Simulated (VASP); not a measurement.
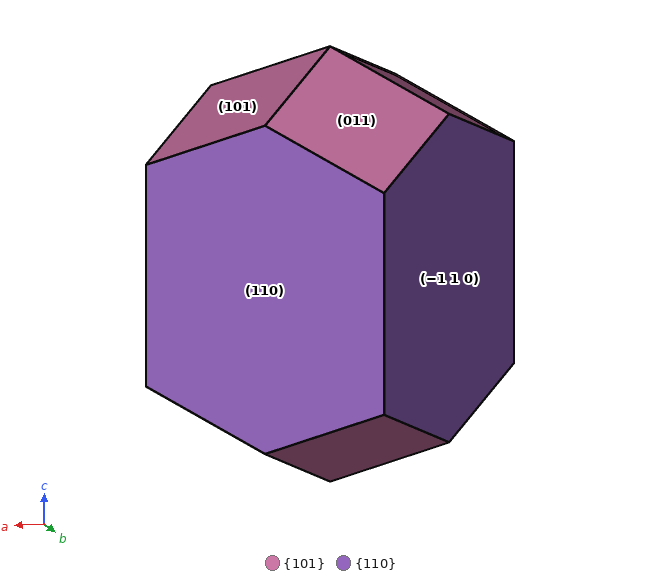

WO₂, space group P4_2/mnm (No. 136), a = 4.860 Å, b = 4.860 Å, c = 2.770 Å, α = 90.00°, β = 90.00°, γ = 90.00°. BFDH (Bravais–Friedel–Donnay–Harker) growth shape, computed from the cell and space group alone: each face lies at a distance from the centre proportional to 1/d(hkl), with d taken for the first order that the space group does not extinguish. It ignores bonding, solvent and kinetics. Source: an entry of the Crystallography Open Database, as set up for an electronic-structure calculation. Forms under 0.4 % of the area are left out.

Which form makes up most of the surface, and how much?

{110}, with 4 faces and about 64 % of the area; its spacing is d = 3.437 Å.

How many faces does the whole crystal have, by form?

12 faces: 4 of {110} and 8 of {101}.

Time and hardware: the PBE single point behind this (6 atoms in its input) took 2.9 min on one MPI rank of AMD EPYC 7R43 (Zen 3). Launch command: `mpirun -np 1 vasp_std > vasp.out`. The host was shared with other jobs, which can slow a run.
